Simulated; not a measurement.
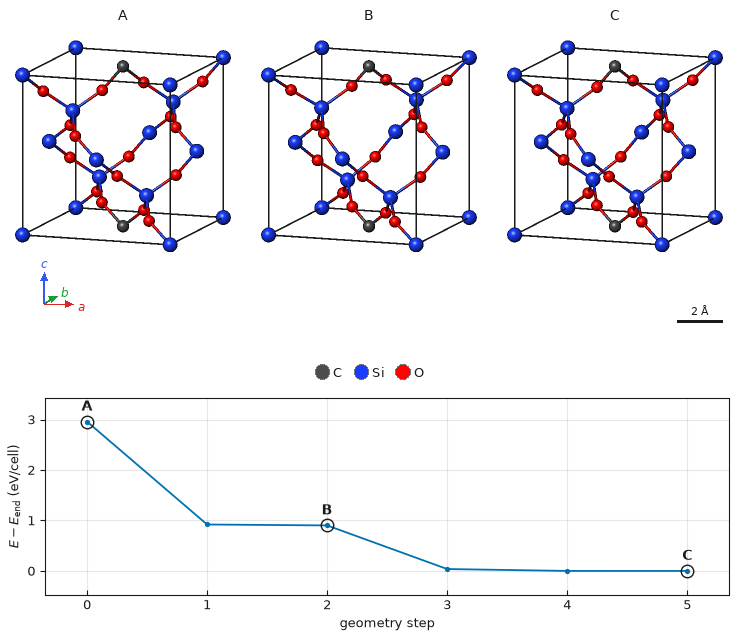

Frames of a relaxation of a defect cell of composition Si7CO16, marked on the history of the run. Style: ball-and-stick. Shown: the cell of the calculation, slightly off an axis.

All numbers below come from DFT PBE, scalar-relativistic, plane waves, PAW. Settings: plane-wave cutoff 420 eV; k-point mesh 2 × 2 × 2; occupations gaussian; smearing width 0.02 eV; mesh shifted by (0.5, 0.5, 0.5); no spin polarisation; atoms relaxed in a fixed cell; force threshold 0.03 eV/Å; at most 40 steps.

### Describe the path.

The energy falls by 2.958 eV per cell of the calculation in 5 geometry steps. Largest force component: 4.5 eV/Å at the start, 0.0095 eV/Å at the end. The largest moves, 0.22 Å, are those of O atoms. Largest moves by element: O 0.22 Å, Si 0.16 Å. C stays in place. The cell doesn't change. Near-neighbour distances that change, for instance: C–O 1.626 → 1.409 Å, O–Si 1.626 → 1.662 Å, O–Si 1.626 → 1.632 Å. Among the angles between lasting bonds that change: Si–O–Si 146.8° → 154.5°, Si–O–Si 146.8° → 153.4°, O–Si–O 108.7° → 115.2°. From step 0 to 2: O atoms move most (0.30 Å), energy −2.056 eV per cell of the calculation. From step 2 to 5: O atoms move most (0.09 Å), energy −0.902 eV per cell of the calculation.

Limits of the set-up: the periodic images lie only 7.1 Å apart, so the values are limited by the cell's size.

The PBE relaxation behind this (24 atoms in its input) took 7.1 s of wall time on 8 threads of Arm Neoverse V1, with a peak memory of 0.53 GiB. Command: `dft run input.yaml --threads 8 --pin off --max-ram 16384MiB --backend cpu --events-out ev --progress --plain --runs-dir out`. The host was shared, and the program was a development build.
